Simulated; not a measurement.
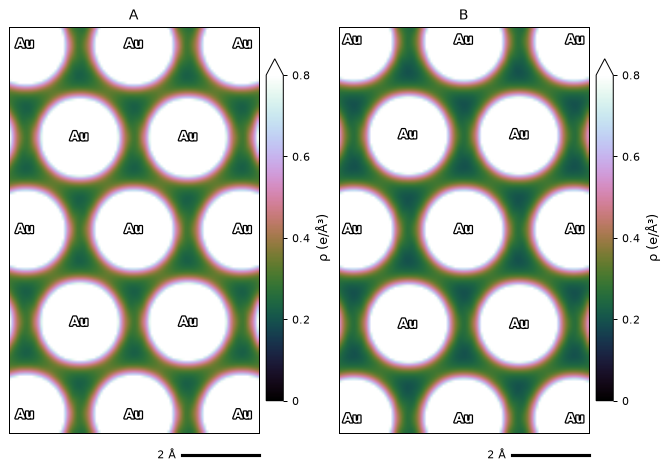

Au. The valence electron density of two cells that differ in size, on the (101̄) plane of each (indices in the axes of the calculation cell), at one length scale and on one colour scale: B has 16.9 Å³ an atom and A 15.8.

Theory: DFT PBE, scalar-relativistic, plane waves, PAW.

The density is the valence pseudo-density of a PAW calculation; it isn't the true density close to the nuclei.

What does the compression do to the bonding and the properties?

From the larger cell to the smaller, the shortest Au–Au contact goes from 2.87 to 2.81 Å, and the density at its midpoint from 0.3 to 0.33 e/Å³; the pressure goes from 10 to 26 GPa.

Run times: of two timed runs behind this (PBE fixed-volume relaxation), the shorter took 12 s of wall time and the longer 17 s, on one thread of Intel Xeon 6975P-C (Granite Rapids). Shared hosts; development build.
